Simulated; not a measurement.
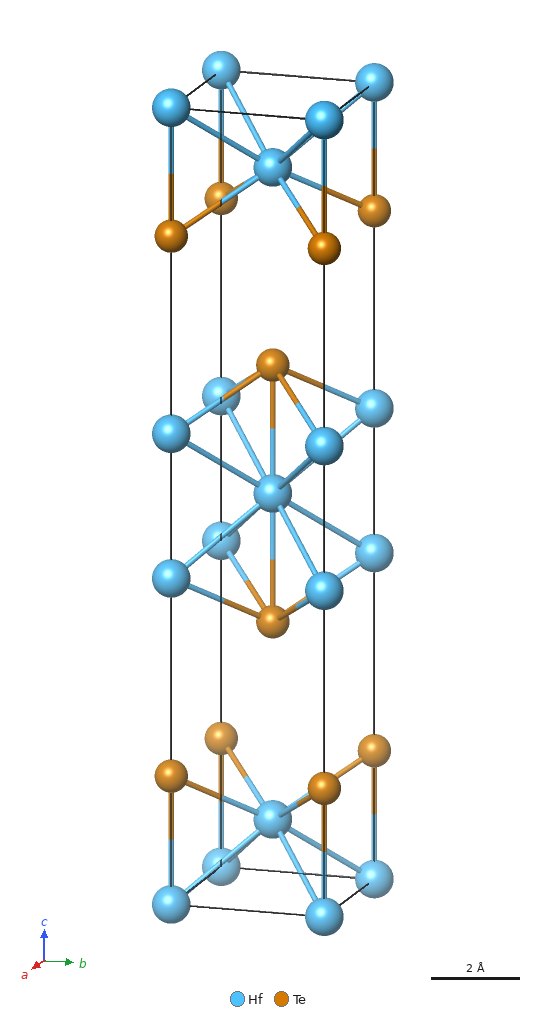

We look at a ball-and-stick model of the crystal slightly off an axis. The lines enclose the conventional unit cell; boundary atoms appear with their images.

Cell constants: a = 3.68 Å, b = 3.68 Å, c = 18.77 Å, α = 90.00°, β = 90.00°, γ = 90.00°.

The bonds drawn are Hf–Hf up to 3.22 Å, Hf–Te up to 3.67 Å (cut-off distances).

> What ratio of elements does the structure have?

Hf3Te2. The cell holds 6 Hf, 4 Te, counting shared atoms by their share.

> Identify the Bravais lattice.

Body-centred tetragonal.

> Give the space group.

I4/mmm (No. 139), with Hf on 4e, Hf on 2a and Te on 4e.

> What surrounds each Te atom?

Five Hf at about 2.9 to 3.0 Å.

> Describe the bonded network.

The contacts within bonding distance build Hf3Te2 layers parallel to (001).

It derives from a structure listed in the Materials Project. It was relaxed at fixed volume with DFT PBEsol, scalar-relativistic, plane waves, PAW.

The PBEsol fixed-volume relaxation behind this (5 atoms in its input) took 34 s of wall time on 8 threads of AMD EPYC 7R43 (Zen 3), with a peak memory of 1.4 GiB. The host was shared, and the program was a development build.
